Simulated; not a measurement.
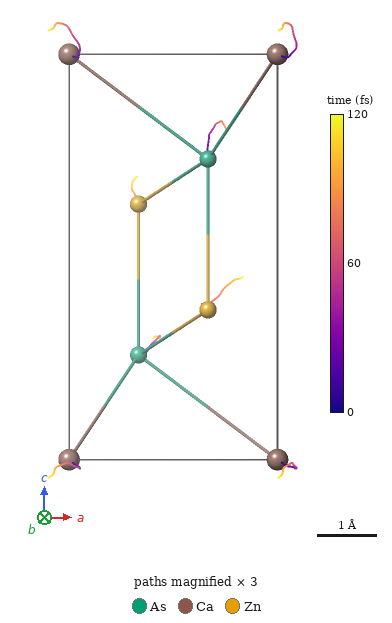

Molecular dynamics of a 5-atom cell of CaZn2As2 (set up in P-3m1), 120 fs long. Lines trace each atom's path, coloured by time; spheres stand at the starting positions. The excursions are magnified 3 times. Seen along the b axis in the simulation cell.

Method: DFT, PAW plane waves, PBE. Settings: plane-wave cutoff 420 eV; k-point mesh 4 × 4 × 2; Fermi-Dirac smearing 0.1 eV; Langevin thermostat and barostat (NPT); set temperature 600 K; time step 3 fs; target pressure 0 GPa.

Input
```yaml
crystal:
  lattice:
    - [4.12881401, 5.9e-07, 0.0]
    - [-2.064407, 3.57565783, 0.0]
    - [0.0, 0.0, 6.954104]
  atoms:
    - { symbol: As, position: [0.3333, 0.6667, 0.2583] }
    - { symbol: As, position: [0.6667, 0.3333, 0.7417] }
    - { symbol: Ca, position: [0.0, 0.0, 0.0] }
    - { symbol: Zn, position: [0.3333, 0.6667, 0.6303] }
    - { symbol: Zn, position: [0.6667, 0.3333, 0.3697] }
kpoints:
  mp_grid: { grid: [4, 4, 2] }
magnetization:
  spin_polarized: false
scf:
  occupations: { method: fermi_dirac, width: 0.1 }
hamiltonian:
  pseudopotentials: { kind: paw }
  xc: pbe
basis:
  ecutwfc: 420
md:
  timestep: 3.0
  n_steps: 40
  ensemble: npt_langevin
  temperature: 600.0
  initial_velocities: maxwell_boltzmann
  seed: 182027
  pressure: 0.0
```

Run as
```bash
dft run input.yaml --threads 2 --pin off --max-ram 2560MiB --backend cpu --events-out ev --progress --plain --runs-dir out
```

What do the traces tell about the motion?

Answer. Root-mean-square distances from the starting positions over the second half, with the common drift of all atoms taken out: Ca 0.17 Å, Zn 0.14 Å, As 0.12 Å. The run lasts only 120 fs, too short to tell vibration from diffusion.

Cost: 2.5 min on 2 threads of Arm Neoverse V1 (shared host), peak memory 0.44 GiB.
